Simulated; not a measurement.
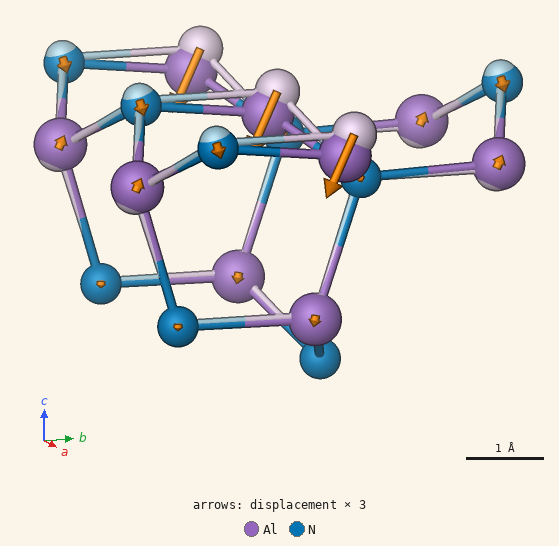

A constrained relaxation of a slab of composition AlN (cut from the P6_3mc phase). The starting structure is drawn faded, the final one solid; orange arrows show the displacements, 3 times their true length.

Style: ball-and-stick. Shown: the atoms within 4.2 Å of the atom that moves most (axes of the cell of the calculation, outlined in the plane, without the vacuum (origin shifted)), slightly off an axis.

Case: clean slab, lower planes held. The slab is the (1 0 0) face of AlN. 24 atoms are held fixed.

The calculation used an electronic-structure code, DFT PBE, scalar-relativistic, plane waves, PAW. Set-up: plane-wave cutoff 420 eV; k-point mesh 3 × 2 × 1; occupations gaussian; smearing width 0.05 eV; no spin polarisation; dipole correction; atoms relaxed in a fixed cell; force threshold 0.03 eV/Å; at most 70 steps.

Q: Atoms of which element are displaced furthest, and by how much?

A: Aluminium: up to 0.31 Å, against 0.08 Å for nitrogen.

Q: What did the optimiser do to the structure, and how much energy did it gain?

A: The largest moves, 0.31 Å, are those of Al atoms. Largest moves by element: Al 0.31 Å, N 0.08 Å. The cell doesn't change. Among the contacts that change: Al–N 1.915 → 1.773 Å, Al–N 1.902 → 1.984 Å, Al–N 1.902 → 1.840 Å, Al–N 1.902 → 1.881 Å. Among the angles between lasting bonds that change: Al–N–Al 110.7° → 100.7°, N–Al–N 108.2° → 116.5°, Al–N–Al 110.7° → 116.6°. Over 5 geometry steps the energy falls by 2.138 eV per cell of the calculation. The largest force component left free by the constraints goes from 1.9 to 0.0052 eV/Å. Cost: 3.7 min on 4 threads of Arm Neoverse V1 (shared host), peak memory 3 GiB.
